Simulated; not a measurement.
# BeSe (F-43m): equation of state

How stiff is BeSe in PBEsol, and what volume does it want? The cell is scaled to several volumes.

Program: an electronic-structure code. These are calculated values, not measurements. Logs are shortened: lines on timing, memory, paths and dates and some standing lists are left out, and cuts for length are marked.

### 1 Starting point

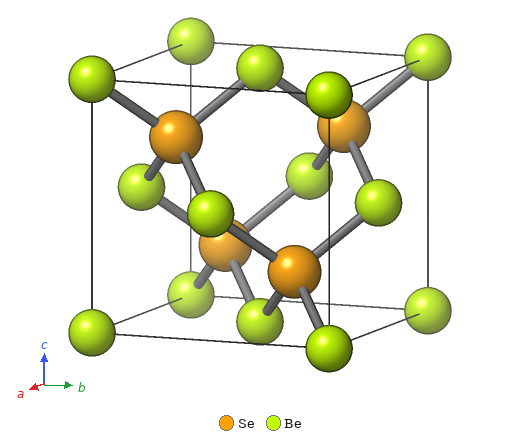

The structure, seen slightly off an axis (selenium orange, beryllium green).

### 2 Single point, PBEsol, 15.31 Å³/atom (volume scaled by 0.94)

File input.yaml:

```yaml
crystal:
  lattice:
    - [0.0, 2.4832507856, 2.4832507856]
    - [2.4832507856, 0.0, 2.4832507856]
    - [2.4832507856, 2.4832507856, 0.0]
  atoms:
    - { symbol: Se, position: [0.75, 0.75, 0.75] }
    - { symbol: Be, position: [0.0, 0.0, 0.0] }
hamiltonian:
  xc: pbesol
  pseudopotentials: { kind: paw }
kpoints:
  mp_grid: { grid: [9, 9, 9] }
scf:
  occupations: { method: fermi_dirac, width: 0.05 }
output:
  forces: true
  stress: true
  eigenvalues: true
```

Potentials or basis: built-in PAW.

On the command line:

```
$ dft run input.yaml --threads 2 --pin off --max-ram 5632MiB --backend cpu --events-out ev --progress --plain --runs-dir out
```

What it wrote:

```text
Warning: RAYON_NUM_THREADS=2 ignored (pool sized by the plan → 2); use --threads N
Engine: dft, aarch64-unknown-linux-gnu
Pseudopotentials: kind: paw
Pseudopotential: Se, paw, valence charge 16, recommended cutoff 420 eV (normal), Se.paw
Pseudopotential: Be, paw, valence charge 2, recommended cutoff 420 eV (normal), Be.paw
Functional definition: PBEsol
  exchange = pbesol_x
  correlation = pbesol_c
Crystal: 2 atoms, lattice volume = 30.626 Å³
Basis set: ecut = 420 eV, 609 PW (Γ), exchange–correlation on 48×48×48 points (8 copies of the dense FFT grid, shifted against one another)
Bands: 13, of which v1, the nominal top of the filled ones, is band 9 counted from 1 (8 counted from 0)
Symmetry: 24 space group operations
Space group: F-43m (ITA 216), of the structure as read, at distance tolerance 3.1e-5 Å
k-points: 35 of 729 (time reversal used)
Non-local potential: Se, projectors of the file, l = 0: 2, l = 1: 2, l = 2: 3, l = 3: 1
Non-local potential: Be, projectors of the file, l = 0: 2, l = 1: 2, l = 2: 1
PAW form: soft (Blöchl's): semilocal exchange-correlation on the pseudo side does not see the compensation charge
PAW frozen core: Se, regenerated for the run's functional, and the local potential with it (the file was generated under x = pbe(κ = 0.804, μ = 0.2195149727645171), c = pbe(β = 0.06672455060314922))
PAW frozen core: Be, regenerated for the run's functional, and the local potential with it (the file was generated under x = pbe(κ = 0.804, μ = 0.2195149727645171), c = pbe(β = 0.06672455060314922))
PAW one-centre angular grid: Se, 590 points (default); XC on 64 Gauss nodes
PAW one-centre angular grid: Be, 110 points (default); XC on 64 Gauss nodes
Initial density: superposition of atomic densities (neutral atoms: chi_scale 0, normalization atom), corrected by the library's trained network
Initial wavefunctions: pseudopotential atomic-orbital guess
Functional: x = pbesol(κ = 0.804, μ = 0.12345679012345678), c = pbesol(β = 0.046)
SCF iter   1: F=—  HF=-5516.080365 eV  |F-HF|=—  |Δ(HF+E_count)|=         —  Δρ=2.54e-3  dr2=2.76e-3  ethr=1.77e-3  ⟨swp⟩=5.3  Hψ=2737  notcnv=0
preconditioner: auto → none  [insulator: Δε(μ)=2.316 eV  Ē_g=12.757 eV  σ=0.050 eV  W_gap=1.00  n_scr=8 (ndim 8)  ℏωp=19.0 eV  f_vac=0.006  D(μ)=0.00/eV (n_scr^D=0)  ε∞_Penn≈3.2]
SCF iter   2: F=—  HF=-5516.079354 eV  |F-HF|=—  |Δ(HF+E_count)|=   1.01e-3  Δρ=9.68e-4  dr2=3.48e-4  ethr=1.53e-5  ⟨swp⟩=2.0  Hψ=1048  notcnv=0
SCF iter   3: F=—  HF=-5516.079337 eV  |F-HF|=—  |Δ(HF+E_count)|=   1.69e-5  Δρ=3.16e-4  dr2=2.22e-5  ethr=1.93e-6  ⟨swp⟩=2.0  Hψ=595  notcnv=0
SCF iter   4: F=—  HF=-5516.079349 eV  |F-HF|=—  |Δ(HF+E_count)|=   1.15e-5  Δρ=1.01e-4  dr2=1.82e-6  ethr=1.23e-7  ⟨swp⟩=2.0  Hψ=768  notcnv=0
iter 5 did not close the SCF: its close was put off for the readings that it lacked (scf_convergence_deferred on its scf_iter line)
SCF iter   5: F=-5516.079350 eV  HF=-5516.079350 eV  |F-HF|=4.02e-8  |Δ(HF+E_count)|=   1.06e-6  Δρ=2.25e-5  dr2=9.36e-8  ethr=1.01e-8  ⟨swp⟩=2.7  Hψ=604  notcnv=0
SCF iter   6: F=-5516.079350 eV  HF=-5516.079350 eV  |F-HF|=3.18e-11  |Δ(HF+E_count)|=   5.66e-8  Δρ=1.53e-6  dr2=6.48e-10  ethr=5.20e-10  ⟨swp⟩=2.5  Hψ=1530  notcnv=0
SCF 1 converged in 6 iterations: F = -5516.079350 eV  dr2 = 6.48e-10
SCF converged after 6 iterations
Free energy (F): -5516.079350 eV
Harris-Foulkes:  -5516.079350 eV  (|F-HF|=3.18e-11)
Internal energy: -5516.079350 eV  (E = F + TS)
E sigma→0 (E₀):  -5516.079350 eV
Fermi energy:    9.495704 eV
--- Per-component energies (eV) ---
  E_band       = -364.472687
  E_kinetic    = 142.496674
  E_local      = -2423.590825  (includes V_loc(G=0)·N_el)
  E_nonlocal   = -588.932974
  E_hartree    = 1204.194586
  E_xc         = -124.456725
  E_vxc        = -120.916534  (∫ρ·V_xc dr)
  E_paw        = -1924.296519  (= ΣΔE_a)
  E_vpaw       = 218.081502  (= ΣTr[D̂ρ^β])
  E_aug_tail   = -0.000593  (compensation charges beyond the density's cutoff)
  E_ewald      = -1802.510956
  E_core_change = 1.017982  (= ΣΔE_core)
  E_smearing   = -0.000000  (= −TS)
  E_closure    = 0.000000  (closes the sum)
  Σ components = -5516.079350   (vs F -5516.079350, Δ=0.00e0)
--- Forces (eV/Å), atoms counted from 1 ---
  atom   1  Se     0.00000000     0.00000000    -0.00000000
  atom   2  Be    -0.00000000     0.00000000    -0.00000000
  max |Σ_I F_I| component: 3.67e-16 eV/Å
--- Stress (GPa, compression-positive) ---
        9.248646       0.000000      -0.000000
       -0.000000       9.248646       0.000000
       -0.000000       0.000000       9.248646
  P = ⅓ Tr σ = 9.2486 GPa (92.486 kbar)
--- Band table (eV; the first three rows and the last of 35) ---
  k-point 0: bands = ["-38.5724", "-38.5724", "-38.5724", "-38.5633", "-38.5633", "-6.2179", "8.3460", "8.3460", "8.3460", "13.3014", "13.3014", "13.3014", "13.3680"]
  k-point 1: bands = ["-38.5723", "-38.5722", "-38.5722", "-38.5633", "-38.5633", "-6.0757", "7.1280", "8.1407", "8.1407", "13.1615", "13.6310", "13.6310", "14.7575"]
  k-point 2: bands = ["-38.5720", "-38.5718", "-38.5718", "-38.5632", "-38.5632", "-5.6750", "5.0360", "7.7167", "7.7167", "13.0976", "14.2037", "14.2037", "16.8631"]
  k-point 34: bands = ["-38.5715", "-38.5709", "-38.5697", "-38.5636", "-38.5627", "-4.0238", "3.2965", "4.0064", "4.8264", "14.1538", "15.1017", "16.0347", "17.8401"]
```

Run time: 0.72 s. Hardware: 2 threads of Arm Neoverse V2, shared host; peak memory 0.28 GiB.

What came out:

| Property | Result |
| --- | --- |
| Free energy | -5516.0794 eV |
| Pressure | 9.2 GPa |
| Band gap on the k mesh | 2.33 eV, indirect (least direct gap 4.96 eV) |

Caveat: odd divisions of the mesh miss points on the zone boundary, where band edges often lie, so the gap on the mesh can be too wide; the PAW data sets come from PBE, with cores solved anew for the run's functional, which leaves a small shift of forces and pressure.

### 3 Single point, PBEsol, 15.64 Å³/atom (volume scaled by 0.96)

Changes to input.yaml since step 2:

```diff
@@ -2,5 +2,5 @@
   lattice:
-    - [0.0, 2.4832507856, 2.4832507856]
-    - [2.4832507856, 0.0, 2.4832507856]
-    - [2.4832507856, 2.4832507856, 0.0]
+    - [0.0, 2.5007390434, 2.5007390434]
+    - [2.5007390434, 0.0, 2.5007390434]
+    - [2.5007390434, 2.5007390434, 0.0]
   atoms:
@@ -19 +19,5 @@
   eigenvalues: true
+  write_density: true
+  write_potential: true
+  elf: true
+  volumetric_format: npy
```

Potentials or basis: built-in PAW.

On the command line:

```
$ dft run input.yaml --threads 2 --pin off --max-ram 5632MiB --backend cpu --events-out ev --progress --plain --runs-dir out
```

It took 0.96 s on 2 threads of Arm Neoverse V2, shared host; peak memory 0.29 GiB.

Results (log left out):

```
Free energy            : -5516.1122 eV
Pressure               : 6.9 GPa
Band gap on the k mesh : 2.38 eV, indirect (least direct gap 4.86 eV)
```

Caveat: odd divisions of the mesh miss points on the zone boundary, where band edges often lie, so the gap on the mesh can be too wide; the PAW data sets come from PBE, with cores solved anew for the run's functional, which leaves a small shift of forces and pressure.

### 4 Single point, PBEsol, 15.96 Å³/atom (volume scaled by 0.98)

Changes to input.yaml since step 3:

```diff
@@ -2,5 +2,5 @@
   lattice:
-    - [0.0, 2.5007390434, 2.5007390434]
-    - [2.5007390434, 0.0, 2.5007390434]
-    - [2.5007390434, 2.5007390434, 0.0]
+    - [0.0, 2.5179860645, 2.5179860645]
+    - [2.5179860645, 0.0, 2.5179860645]
+    - [2.5179860645, 2.5179860645, 0.0]
   atoms:
```

On the command line:

```
$ dft run input.yaml --threads 2 --pin off --max-ram 5632MiB --backend cpu --events-out ev --progress --plain --runs-dir out
```

Run time: 0.98 s. Hardware: 2 threads of Arm Neoverse V2, shared host; peak memory 0.29 GiB.

Results (log left out):

```yaml
Free_energy: -5516.1361 eV
Pressure: 4.8 GPa
Band_gap_on_the_k_mesh: 2.43 eV, indirect (least direct gap 4.70 eV)
```

Caveat: odd divisions of the mesh miss points on the zone boundary, where band edges often lie, so the gap on the mesh can be too wide; the PAW data sets come from PBE, with cores solved anew for the run's functional, which leaves a small shift of forces and pressure.

### 5 Single point, PBEsol, 16.29 Å³/atom

File input.yaml:

```yaml
crystal:
  lattice:
    - [0.0, 2.535, 2.535]
    - [2.535, 0.0, 2.535]
    - [2.535, 2.535, 0.0]
  atoms:
    - { symbol: Se, position: [0.75, 0.75, 0.75] }
    - { symbol: Be, position: [0.0, 0.0, 0.0] }
hamiltonian:
  xc: pbesol
  pseudopotentials: { kind: paw }
kpoints:
  mp_grid: { grid: [9, 9, 9] }
scf:
  occupations: { method: fermi_dirac, width: 0.05 }
output:
  forces: true
  stress: true
  eigenvalues: true
```

On the command line:

```
$ dft run input.yaml --threads 2 --pin off --max-ram 5632MiB --backend cpu --events-out ev --progress --plain --runs-dir out
```

Run time: 0.76 s. Hardware: 2 threads of Arm Neoverse V2, shared host; peak memory 0.29 GiB.

It converged, with:

```yaml
Free_energy: -5516.1519 eV
Pressure: 2.9 GPa
Band_gap_on_the_k_mesh: 2.47 eV, indirect (least direct gap 4.54 eV)
```

Caveat: odd divisions of the mesh miss points on the zone boundary, where band edges often lie, so the gap on the mesh can be too wide; the PAW data sets come from PBE, with cores solved anew for the run's functional, which leaves a small shift of forces and pressure.

### 6 Single point, PBEsol, 16.62 Å³/atom (volume scaled by 1.02)

Changes to input.yaml since step 5:

```diff
@@ -2,5 +2,5 @@
   lattice:
-    - [0.0, 2.535, 2.535]
-    - [2.535, 0.0, 2.535]
-    - [2.535, 2.535, 0.0]
+    - [0.0, 2.5517885687, 2.5517885687]
+    - [2.5517885687, 0.0, 2.5517885687]
+    - [2.5517885687, 2.5517885687, 0.0]
   atoms:
```

Potentials or basis: built-in PAW.

On the command line:

```
$ dft run input.yaml --threads 2 --pin off --max-ram 5632MiB --backend cpu --events-out ev --progress --plain --runs-dir out
```

It took 1.1 s on 2 threads of Arm Neoverse V2, shared host; peak memory 0.29 GiB.

It converged, with:

```yaml
Free_energy: -5516.1603 eV
Pressure: 1.2 GPa
Band_gap_on_the_k_mesh: 2.52 eV, indirect (least direct gap 4.39 eV)
```

Caveat: odd divisions of the mesh miss points on the zone boundary, where band edges often lie, so the gap on the mesh can be too wide; the PAW data sets come from PBE, with cores solved anew for the run's functional, which leaves a small shift of forces and pressure.

### 7 Single point, PBEsol, 16.94 Å³/atom (volume scaled by 1.04)

Changes to input.yaml since step 6:

```diff
@@ -2,5 +2,5 @@
   lattice:
-    - [0.0, 2.5517885687, 2.5517885687]
-    - [2.5517885687, 0.0, 2.5517885687]
-    - [2.5517885687, 2.5517885687, 0.0]
+    - [0.0, 2.5683590887, 2.5683590887]
+    - [2.5683590887, 0.0, 2.5683590887]
+    - [2.5683590887, 2.5683590887, 0.0]
   atoms:
```

On the command line:

```
$ dft run input.yaml --threads 2 --pin off --max-ram 5632MiB --backend cpu --events-out ev --progress --plain --runs-dir out
```

It took 1.5 s on 2 threads of Arm Neoverse V2, shared host; peak memory 0.29 GiB.

Results (log left out):

```yaml
Free_energy: -5516.1620 eV
Pressure: -0.4 GPa
Band_gap_on_the_k_mesh: 2.56 eV, indirect (least direct gap 4.25 eV)
```

Caveat: odd divisions of the mesh miss points on the zone boundary, where band edges often lie, so the gap on the mesh can be too wide; the PAW data sets come from PBE, with cores solved anew for the run's functional, which leaves a small shift of forces and pressure.

### 8 Single point, PBEsol, 17.27 Å³/atom (volume scaled by 1.06)

Changes to input.yaml since step 7:

```diff
@@ -2,5 +2,5 @@
   lattice:
-    - [0.0, 2.5683590887, 2.5683590887]
-    - [2.5683590887, 0.0, 2.5683590887]
-    - [2.5683590887, 2.5683590887, 0.0]
+    - [0.0, 2.5847185048, 2.5847185048]
+    - [2.5847185048, 0.0, 2.5847185048]
+    - [2.5847185048, 2.5847185048, 0.0]
   atoms:
@@ -19 +19,5 @@
   eigenvalues: true
+  write_density: true
+  write_potential: true
+  elf: true
+  volumetric_format: npy
```

On the command line:

```
$ dft run input.yaml --threads 2 --pin off --max-ram 5632MiB --backend cpu --events-out ev --progress --plain --runs-dir out
```

Run time: 1.1 s. Hardware: 2 threads of Arm Neoverse V2, shared host; peak memory 0.3 GiB.

The run converged. Its results:

```
Free energy            : -5516.1575 eV
Pressure               : -1.8 GPa
Band gap on the k mesh : 2.60 eV, indirect (least direct gap 4.11 eV)
```

Caveat: odd divisions of the mesh miss points on the zone boundary, where band edges often lie, so the gap on the mesh can be too wide; the PAW data sets come from PBE, with cores solved anew for the run's functional, which leaves a small shift of forces and pressure.

### 9 Equation of state, PBEsol

Potentials or basis: built-in PAW.

This step only gathers the single runs of the series.

What came out:

- Equilibrium volume: 16.86 Å³/atom
- Bulk modulus: 80 GPa
- Pressure derivative of the bulk modulus: 3.9

Energy against volume, from the lowest point:
| volume (Å³/atom) | energy (meV/atom) |
| --- | --- |
| 15.313 | 41.31 |
| 15.639 | 24.89 |
| 15.965 | 12.93 |
| 16.290 | 5.04 |
| 16.616 | 0.84 |
| 16.942 | 0.00 |
| 17.268 | 2.22 |

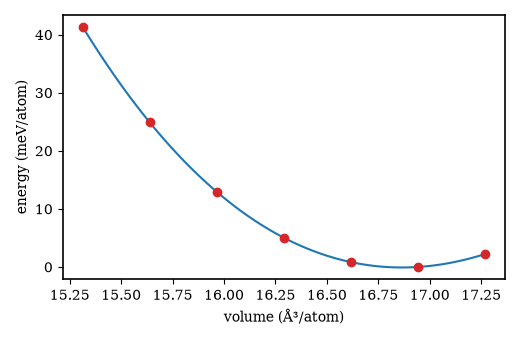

E(V) and its fit.
